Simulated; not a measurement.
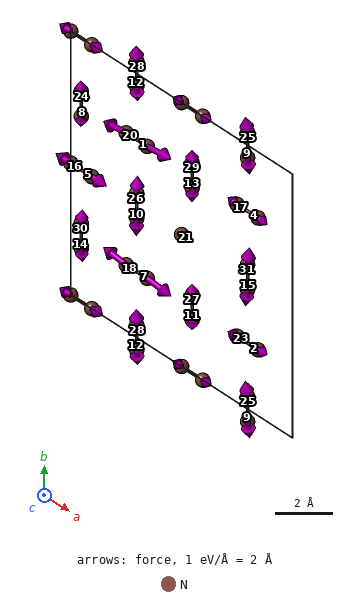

Starting geometry of a defect cell of composition N (cell charge −1) with the computed forces as purple arrows. A ball-and-stick model of the cell of the calculation (origin shifted), seen along the c axis.

Case: N vacancy (site f), charge -1, atoms relaxed at the host's cell.

These are results of DFT PBE+D3(BJ), scalar-relativistic, plane waves, PAW, not measurements. (plane-wave cutoff 420 eV; k-point mesh 2 × 2 × 2; occupations gaussian; smearing width 0.01 eV; mesh shifted by (0.5, 0.5, 0.5); collinear spin; atoms relaxed in a fixed cell; force threshold 0.025 eV/Å; at most 45 steps)

Q: Is this structure relaxed? If not, where do the atoms go?

A: It isn't relaxed: the largest force vector, on N atoms, is 0.64 eV/Å. The final displacements have little in common with the starting forces (cosine between the two patterns 0.07). The energy falls by 61.2 meV per cell of the calculation in 7 accepted moves (10 points after the start). Largest force component: 0.49 eV/Å at the start, 0.018 eV/Å at the end. The line search rejected the trial steps at points 1, 3, 9 of the run, counted from 0. The largest move is that of an N atom, 0.45 Å along [−1 0 −1]. The cell doesn't change. Near-neighbour distances that change, for instance: N–N 1.102 → 1.107 Å. The run took 5.4 min on 4 threads of Arm Neoverse V2, on a shared host, peak memory 1.9 GiB.

Limits of the set-up: the cell is charged, on a uniform background, and energies carry no finite-size correction.
